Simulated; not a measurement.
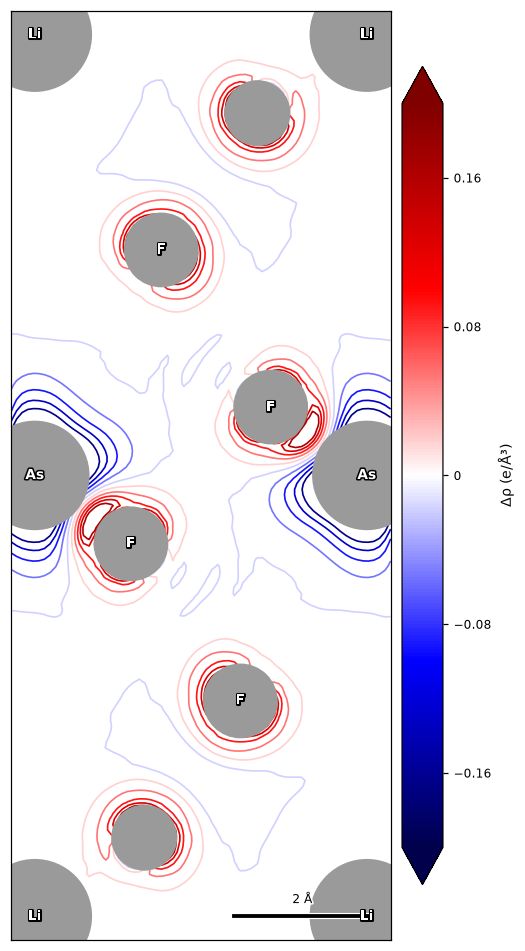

Figure 1: LiAsF6. Deformation density (self-consistent density less superposed neutral spherical atoms): a map on the (100) plane of the conventional cell, with grey discs over the atomic cores. Cores are masked to 0.8 Å (Li), 0.8 Å (As) and 0.6 Å (F).

Space group R-3; not relaxed (largest force 0.4 eV/Å); the calculation finds a residual pressure of about 7 GPa at this fixed cell. The cell comes from a database of computed structures, not from a measurement.

Theory: DFT PBE, scalar-relativistic, plane waves, PAW.

Core electrons are frozen (PAW), so the fields are smoothed inside the atomic spheres.

**Describe the bonding charge.**

As–F (1.74 Å): Δρ is +0.08 e/Å³ at the midpoint, with a peak of 0.26 e/Å³ 0.7 Å from F: bond charge of a polar bond. F–Li (2.00 Å): Δρ is +0.02 e/Å³ at the midpoint (close to a masked core, so read it with care) (this contact isn't in the plane drawn). Over the whole cell, outside the masked cores, the largest gain lies at the edge of the masked core of F, and the largest loss lies at the edge of the masked core of As. In all about 0.21 e an atom is rearranged against the free atoms. Bader charges: Li +0.92, As +3.16 and F −0.68 e.

**Does the calculation give a gap?**

It is gapped, with a Kohn–Sham gap of 5.8 eV on the k-point mesh.

The run behind this (8 atoms in its input) took 2.2 min (wall time) on one thread of Arm Neoverse V1. The command was `dft run input.yaml --threads 1 --pin off --max-ram 3072MiB --backend cpu --events-out ev --progress --plain --runs-dir out`. The host was shared, and the program was a development build.
